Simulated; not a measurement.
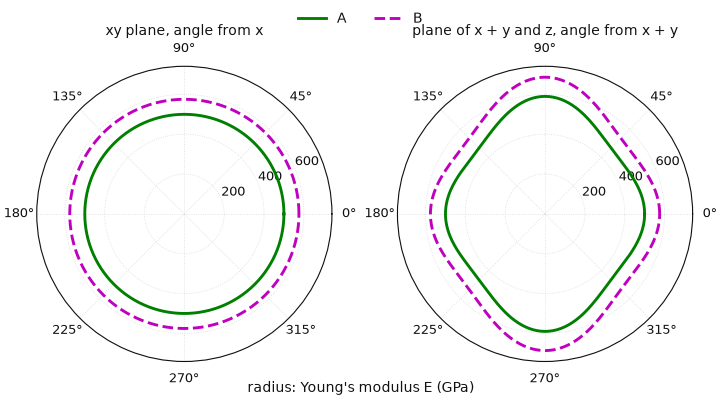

The figure compares two calculations of the directional Young's modulus. The first is for Re, space group P6_3/mmc (No. 194).

Cell as given: a = 2.766 Å, b = 2.766 Å, c = 8.911 Å, α = 90.00°, β = 90.00°, γ = 120.00°; 4 atoms.

Method: elastic stress-strain coefficients at zero temperature from small strains of the given cell, Voigt order xx yy zz yz xz xy, Cartesian axes of the cell vectors; plane waves with PAW datasets, Γ-centred k mesh. Level: PBE, no spin polarisation.

- wave cutoff: 420 eV
- k mesh: 18×18×6
- occupations: Fermi–Dirac
- smearing width: 0.15 eV
- ions: relaxed
- strain amplitude: 0.005

In the second, the cell is compressed by 4.0 % in volume, to 14.17 Å³/atom.

**Which of A and B is the second calculation, and what did the change do?**

B. The bulk modulus rises from 384.7 to 457.2 GPa (+19 %), the shear modulus rises from 190.1 to 217.7 GPa (+15 %), the least Young's modulus over all directions rises from 463.8 to 532.3 GPa (+15 %) and the largest rises from 589.7 to 685.9 GPa (+16 %). The shift of the bulk modulus amounts to a pressure derivative K′ = −d ln K/d ln V of 4.27.

For both, limits of the calculation: metal sensitive to the k mesh.

Cost: of two timed runs behind this (PBE elastic-constant; inputs of 4 atoms), the shorter needed 7 min of wall time and the longer 7.6 min, on one thread (processor not recorded). Launch command: `dft run input.yaml --threads 1 --pin off --max-ram 1228MiB --backend cpu --events-out ev --progress --plain --runs-dir out`. The program was a development build.
